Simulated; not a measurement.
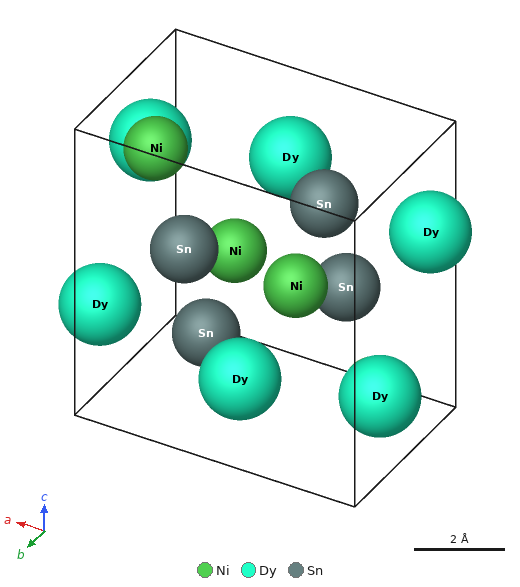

Shown here is a spheres-only view of the crystal, taken from a general direction. The parallelepiped is the conventional unit cell. Cell: a = 7.228 Å, b = 4.523 Å, c = 7.775 Å, α = 90.00°, β = 90.00°, γ = 90.00°.

Caption:

The compound is DyNiSn. It is primitive orthorhombic, space group Pnma (No. 62). The cell comprises 4 formula units: 4 Dy, 4 Ni, 4 Sn.

About the cell: it is a structure as deposited in the Crystallography Open Database, scaled to 104.6 % of the listed volume, and it is unrelaxed. A calculation with the program used it as input.

Timing: the run behind this (12 atoms in its input) needed 41 min on 2 threads (processor not recorded). The program was a development build.
